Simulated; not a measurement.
System: ScPt₃, space group Pm-3m (No. 221).

The given structure:
```cif
data_structure
_symmetry_space_group_name_H-M 'P 1'
_symmetry_Int_Tables_number 1
_cell_length_a 3.9540
_cell_length_b 3.9540
_cell_length_c 3.9540
_cell_angle_alpha 90.000
_cell_angle_beta 90.000
_cell_angle_gamma 90.000
_cell_volume 61.82
loop_
_atom_site_label
_atom_site_type_symbol
_atom_site_fract_x
_atom_site_fract_y
_atom_site_fract_z
_atom_site_occupancy
Sc1 Sc 0.00000 0.00000 0.00000 1
Pt1 Pt 0.00000 0.50000 0.50000 1
Pt2 Pt 0.50000 0.00000 0.50000 1
Pt3 Pt 0.50000 0.50000 0.00000 1
```

How it was computed, with an electronic-structure code: periodic Kohn-Sham DFT of a crystal at fixed atoms, scaled to the stated factor times the given cell; pressure positive in compression. Level: PBEsol.

| setting | value |
| --- | --- |
| method | all-electron PAW |
| relativity | scalar |
| k mesh | 9×9×9 |
| occupations | Fermi–Dirac |
| smearing width | 0.03 eV |
| nucleus | Gaussian |

V(given) is 15.45 Å³/atom.

Describe the result: the pressure and largest field gradient Vzz against V/V(given). The V/V(given) takes the values 0.94, 0.98, 1.00, 1.01, 1.04.

The pressure falls from 16.1 GPa at V/V(given) 0.94 to −8.3 GPa at 1.04, and changes sign near 1.00. The largest field gradient Vzz rises from −6.395 1e21 V/m² at V/V(given) 0.94 to −4.198 1e21 V/m² at 1.04. The volume at zero pressure from a fit of the pressures is 15.4 Å³/atom. The bulk modulus from that fit is 229 GPa.

```tsv
V/V(given)	pressure (GPa)	largest field gradient Vzz (1e21 V/m²)
0.94	16.1	-6.395
0.98	4.6	-5.457
1.00	-0.3	-5.015
1.01	-2.5	-4.802
1.04	-8.3	-4.198
```

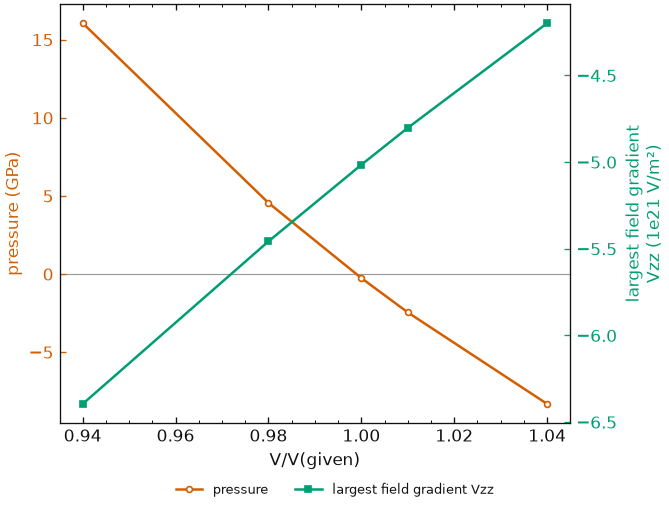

Note: field gradient without spin-orbit coupling on heavy atoms; no gap: field gradients move with the k mesh; no spin-orbit coupling on heavy atoms.

Cost: 5 timed runs behind this (inputs of 4 atoms) needed 24 to 44 s of wall time each (median 26 s), on one thread of Arm Neoverse V1. Launch command: `dft run input.yaml --threads 1 --pin off --max-ram 4096MiB --backend cpu --events-out ev --progress --plain --runs-dir out`. The hosts were shared with other jobs. The program was a development build.
